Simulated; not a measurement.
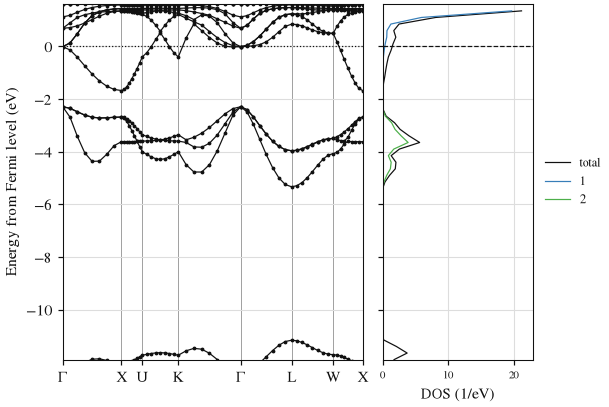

Band structure and density of states. Energies are counted from the Fermi level. The path runs straight from each named point to the next. The partial curves are projected on Löwdin-orthogonalised atomic shells.

Structure: LaTe, space group Fm-3m, 2 atoms in the cell.

Method: DFT with PBE, PAW plane waves, no spin polarisation, 9×9×9 k mesh, 420 eV cutoff.

### The numbered curves are projections. Which is which? The candidates: La 4f, Te 5p.

1 is La 4f; 2 is Te 5p.

### Does this material conduct, going by its bands?

A metal: bands cross the Fermi level along this path.

Cost: the run behind this (2 atoms in its input) took 9.6 s on one thread (processor not recorded). The program was a development build.
